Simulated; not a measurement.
**Mg5O6: single-point calculation (part 2 of 2)**

The same run, continued: Mg5O6 (slab, 11 atoms in the cell); DFT r2SCAN, scalar-relativistic, plane waves, PAW, no spin polarisation; cutoff 500 eV, 9×9×1 k-mesh, Gaussian smearing of 0.05 eV. The structure derives from an entry of the Crystallography Open Database. It belongs to a series of runs on one base structure; here: (1 1 1) slab cut from the bulk.

Geometry of the input (Å; fractional positions):
```
2.9728  0.0000  0.0000
-1.4864  2.5745  0.0000
0.0000  0.0000  27.1365
O  0.3333  0.6667  0.2764
Mg 0.6667  0.3333  0.3211
O  0.0000  0.0000  0.3658
Mg 0.3333  0.6667  0.4106
O  0.6667  0.3333  0.4553
Mg 0.0000  0.0000  0.5000
O  0.3333  0.6667  0.5447
Mg 0.6667  0.3333  0.5894
O  0.0000  0.0000  0.6342
Mg 0.3333  0.6667  0.6789
O  0.6667  0.3333  0.7236
```

### Output, continued
```
Work function:   Φ+ = 10.4540 eV   Φ− = 10.4539 eV
Levels:          The Fermi level and band energies are counted from a zero that moves with the ramp; work functions are not
--- Per-component energies (eV) ---
  E_band       = -2371.033397
  E_kinetic    = 1445.923669
  E_local      = -115115.116233  (includes V_loc(G=0)·N_el)
  E_nonlocal   = 761.586324
  E_hartree    = 55877.616713
  E_xc         = -583.461029
  E_vxc        = -843.636100  (∫ρ·V_xc dr)
  E_paw        = -2437.205618  (= ΣΔE_a)
  E_vpaw       = -431.070996  (= ΣTr[D̂ρ^β])
  E_aug_tail   = 0.006147  (compensation charges beyond the density's cutoff)
  E_vtau       = 56.007131  (kinetic-family band-sum trace: ∫τ·v_τ [+ j·A + Jᵃ·Aᵃ] dr)
  E_efield     = 0.000000  (sawtooth field / dipole correction)
  E_vefield    = 0.000000  (∫n·V_field dr)
  E_ewald      = 46998.224989
  E_core_change = -0.322686  (= ΣΔE_core)
  E_smearing   = -0.013543  (= −TS)
  E_closure    = 0.000000  (closes the sum)
  Σ components = -13052.761267   (vs F -13052.761267, Δ=0.00e0)
--- Forces (eV/Å), atoms counted from 1 ---
  atom   1  O      0.00000000    -0.00000000     0.76967739
  atom   2  Mg    -0.00000000     0.00000000    -1.02227495
  atom   3  O      0.00000000    -0.00000000     0.32285431
  atom   4  Mg    -0.00000000     0.00000000    -0.10622950
  atom   5  O      0.00000000    -0.00000000     0.04662134
  atom   6  Mg    -0.00000000     0.00000000    -0.00000367
  atom   7  O     -0.00000000     0.00000000    -0.04661193
  atom   8  Mg     0.00000000    -0.00000000     0.10622764
  atom   9  O     -0.00000000     0.00000000    -0.32285919
  atom  10  Mg     0.00000000    -0.00000000     1.02227213
  atom  11  O     -0.00000000     0.00000000    -0.76967008
  max |Σ_I F_I| component: 3.48e-6 eV/Å
--- Stress (GPa, compression-positive) ---
       -0.969651       0.000000       0.000000
        0.000000      -0.969651      -0.000000
        0.000000      -0.000000      -1.052458
  P = ⅓ Tr σ = -0.9973 GPa (-9.973 kbar)
--- Band table (eV; the first three rows and the last of 12) ---
  k-point 0: bands = ["-77.0072", "-76.9416", "-76.9415", "-76.5269", "-76.5269", "-42.1461", "-42.0943", "-42.0943", "-42.0693", "-42.0567", "-42.0287", "-42.0287", "-42.0286", "-42.0286", "-41.6371", "-41.6370", "-41.6188", "-41.6188", "-41.6187", "-41.6187", "-20.2087", "-19.8842", "-19.5100", "-19.1890", "-18.3658", "-18.3592", "-6.3816", "-5.4984", "-4.3698", "-3.1779", "-2.7013", "-2.7013", "-2.4916", "-2.4916", "-2.2738", "-2.2738", "-2.1437", "-2.1437", "-1.9951", "-1.7469", "-1.2014", "-1.2014", "-1.2011", "-1.2011", "4.0820", "5.1282", "6.1359", "6.6794", "8.1142", "8.1162", "8.9769", "9.4194", "10.1334", "11.2350"]
  k-point 1: bands = ["-77.0065", "-76.9409", "-76.9408", "-76.5262", "-76.5262", "-42.1436", "-42.1029", "-42.0960", "-42.0665", "-42.0564", "-42.0362", "-42.0357", "-42.0304", "-42.0302", "-41.6355", "-41.6355", "-41.6263", "-41.6263", "-41.6204", "-41.6204", "-20.0945", "-19.7831", "-19.4283", "-19.1322", "-18.3099", "-18.3048", "-6.2330", "-5.4201", "-4.4135", "-3.4416", "-3.1203", "-2.8714", "-2.8110", "-2.7900", "-2.5792", "-2.4824", "-2.3598", "-2.2286", "-1.8589", "-1.8034", "-1.5382", "-1.5018", "-1.2658", "-1.2655", "4.6862", "5.6431", "6.6313", "7.2309", "8.5067", "8.5084", "9.2717", "9.7012", "10.3726", "11.3868"]
  k-point 2: bands = ["-77.0049", "-76.9393", "-76.9392", "-76.5246", "-76.5246", "-42.1373", "-42.1232", "-42.1005", "-42.0613", "-42.0584", "-42.0554", "-42.0506", "-42.0347", "-42.0343", "-41.6454", "-41.6454", "-41.6316", "-41.6316", "-41.6247", "-41.6246", "-19.7870", "-19.5146", "-19.2158", "-18.9904", "-18.1643", "-18.1621", "-5.8505", "-5.3262", "-4.7886", "-4.3120", "-4.0573", "-3.8940", "-3.2964", "-3.0045", "-2.7915", "-2.7729", "-2.5695", "-2.4364", "-2.3379", "-2.2963", "-1.7649", "-1.7273", "-1.4246", "-1.4243", "5.9229", "6.7275", "7.6565", "8.3714", "9.3593", "9.4275", "10.0197", "10.3790", "10.4957", "11.0240"]
  k-point 11: bands = ["-77.0009", "-76.9354", "-76.9354", "-76.5207", "-76.5207", "-42.1409", "-42.1409", "-42.1233", "-42.0731", "-42.0723", "-42.0723", "-42.0678", "-42.0513", "-42.0513", "-41.6630", "-41.6629", "-41.6627", "-41.6627", "-41.6226", "-41.6225", "-18.8347", "-18.8347", "-18.7014", "-18.7014", "-17.7792", "-17.7792", "-5.5276", "-5.5055", "-5.5055", "-5.0968", "-5.0968", "-4.9516", "-4.6509", "-4.6509", "-3.9049", "-3.7555", "-3.3360", "-3.3360", "-2.9308", "-2.9308", "-2.6070", "-2.5663", "-1.7356", "-1.7356", "9.4077", "9.4077", "9.7012", "9.9077", "10.5310", "10.5310", "11.1754", "11.1755", "11.6442", "11.8649"]
```

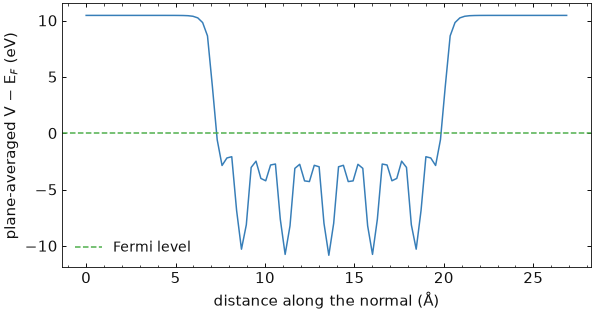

*Plane average of the electrostatic potential energy of an electron across the cell, from the Fermi level.*

The vacuum level lies 10.45 eV above the Fermi level.

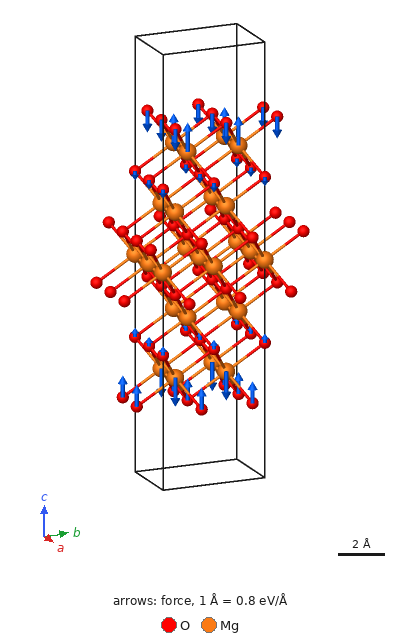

*Forces on the atoms as blue arrows (ball-and-stick view of the 2 × 2 repeat of the cell, with the vacuum cut short, seen slightly off an axis; bonded neighbours outside the cell are drawn too); the smallest are left out.*

The largest act on Mg2, Mg10 (1.02 eV/Å); O1, O11 (0.77 eV/Å); O3, O9 (0.32 eV/Å). Atoms are counted from 1 in the order of the input and aren't labelled in the picture. The geometry is not a stationary point of this energy.

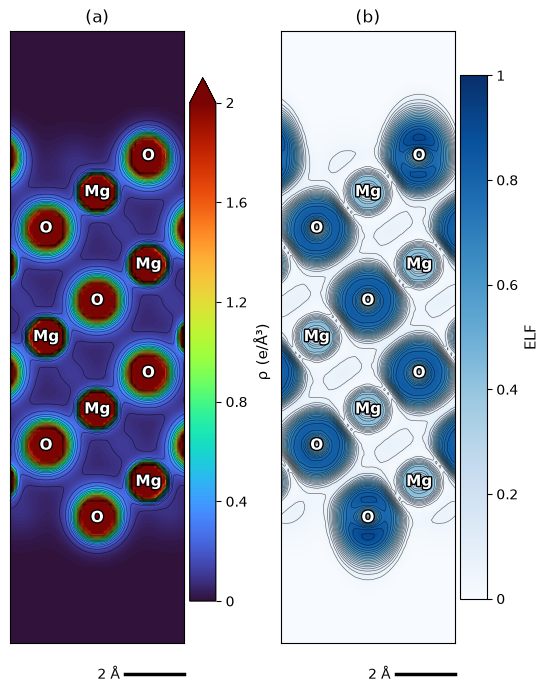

*(a) valence charge density (pseudo); (b) electron localisation function on the (110) plane of the calculation cell, a cut from vacuum to vacuum.*

The section cuts through O and Mg sites. Mg–O (2.10 Å): the density is about 0.34 e/Å³ at the midpoint; the ELF is about 0.35 at the midpoint; no shared pair; the contact is polar. The density dies away to nearly zero in the vacuum. The plotted fields are those of the smooth pseudo-waves, so they aren't physical inside the PAW spheres.

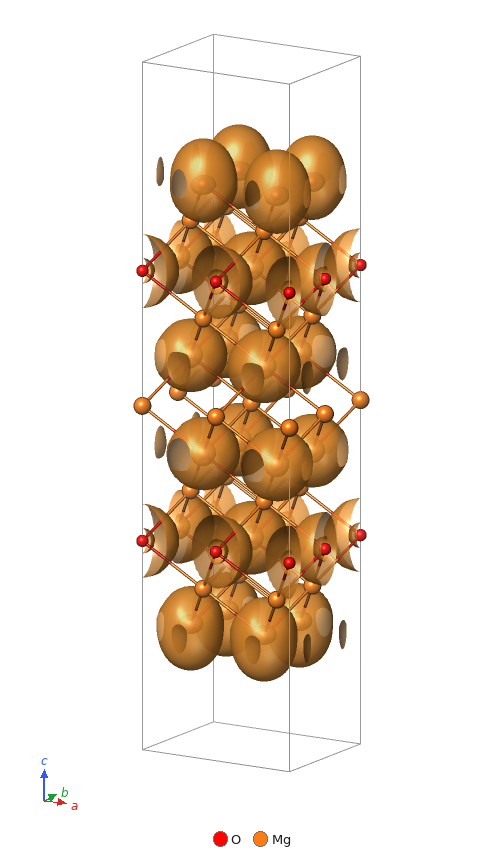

*Isosurface of the electron localisation function at 0.65 (orange), seen slightly off an axis. Only the valence region is drawn (cores and ρ < 0.01 e/Å³ removed). Sticks mark near contacts.*

Counts are for one cell; the picture repeats the cell along the surface.  Values along some short contacts: Mg–O (2.10 Å): the ELF is about 0.35 at the midpoint (no shared pair; the contact is polar).

### Summary

```tsv
quantity	value
outcome	converged
electrons treated	86
free energy	−13052.7613 eV
work function, top face	10.45 eV
work function, bottom face	10.45 eV
Fermi energy	−1.662 eV
gap on the k-point mesh	none (metallic)
work function (upper face)	10.45 eV
largest force (length of the vector)	1.022 eV/Å
hardware	1 thread of Intel Xeon Gold (Sapphire Rapids), 64 GiB of memory available, shared host
wall time	33 s
peak memory	0.91 GiB
```

### Notes

Warnings of the run: the exchange-correlation potential is rough where the density is thin.
